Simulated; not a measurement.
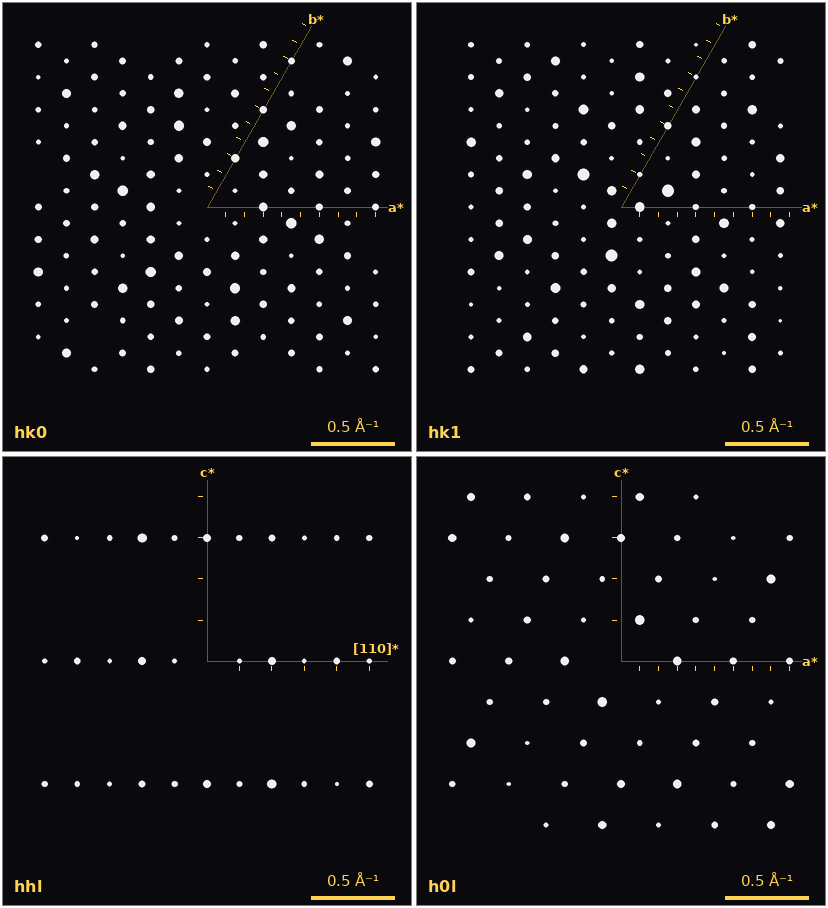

Four undistorted layers of reciprocal space, calculated for a single crystal (X-rays, kinematic |F|², B = 0.5 Å²). Tick marks count the reciprocal lattice steps of the conventional cell along each axis.

What cell do the layers give?

Answer. a* = 0.113, b* = 0.113, c* = 0.247 Å⁻¹, γ* = 60°; the cell is trigonal with a = 10.21 Å, c = 4.04 Å (hexagonal axes).

Which reflection conditions do the layers show?

Answer. Reflections are present only under these conditions. hkl: −h + k + l = 3n; hk0: −h + k = 3n; h0l: 2h + l = 3n; hhl: l = 3n; 00l: l = 3n. The lattice is rhombohedrally centred (R). A few very weak reflections are below the display threshold.

Which space groups fit?

Answer. The intensities have Laue symmetry -3 (the hk0 layer shows 6, hk1 shows 3). With these conditions the candidates are R3 (No. 146), R-3 (No. 148). Diffraction geometry alone does not choose among them; the structure has R-3. The compound is S. Structure: coordinates from a relaxation with DFT, LDA (PW92), plane waves (420 eV) with PAW, scalar-relativistic.

Run time: the run behind this (6 atoms in its input) needed 9.2 s of wall time on 2 threads of Arm Neoverse V2. Command: `dft run input.yaml --threads 2 --pin off --max-ram 5120MiB --backend cpu --events-out ev --progress --plain --runs-dir out`. The host was shared with other jobs. The program was a development build.
